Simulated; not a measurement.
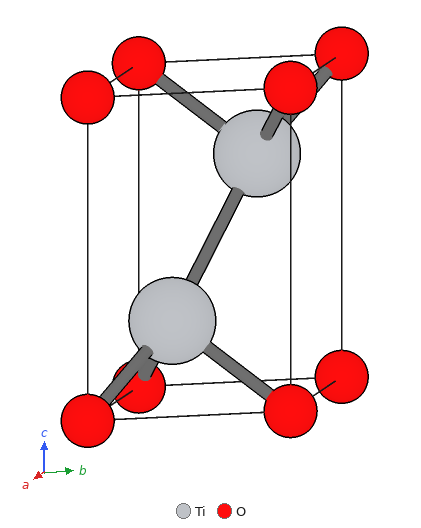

The figure gives a ball-and-stick picture of the atoms, viewed slightly off an axis. The conventional unit cell is outlined; an atom on or near a face, edge or corner is repeated at each equivalent position.

Size of the cell: a = 3.040 Å, b = 3.040 Å, c = 4.723 Å, α = 90.00°, β = 90.00°, γ = 120.00°.

Sticks mark O–Ti up to 2.71 Å, Ti–Ti up to 2.94 Å (cut-off distances).

**Count the atoms and give the formula.**

Ti$_{2}$O. The cell holds 2 Ti, 1 O, counting shared atoms by their share.

**Space group?**

P-3m1 (No. 164), with Ti on 2d and O on 1a.

**How far does the bonding extend?**

The bonds build a three-dimensional framework.

It goes back to a structure as deposited in the Crystallography Open Database. It was relaxed with DFT r2SCAN, scalar-relativistic, plane waves, PAW under a constraint or pressure on the cell, so some stress remains.

At this level of theory the run's own cell isn't at rest (stretched, at -7 GPa), so its distances can differ from those at equilibrium, the more so the softer the solid.

The r2SCAN cell relaxation behind this (3 atoms in its input) took 2.7 min of wall time on one thread of virtual AMD Turin (Zen 5), with a peak memory of 0.92 GiB. The command was `dft run input.yaml --threads 1 --pin off --max-ram 2560MiB --backend cpu --events-out ev --progress --plain --runs-dir out`. The host was shared, and the program was a development build.
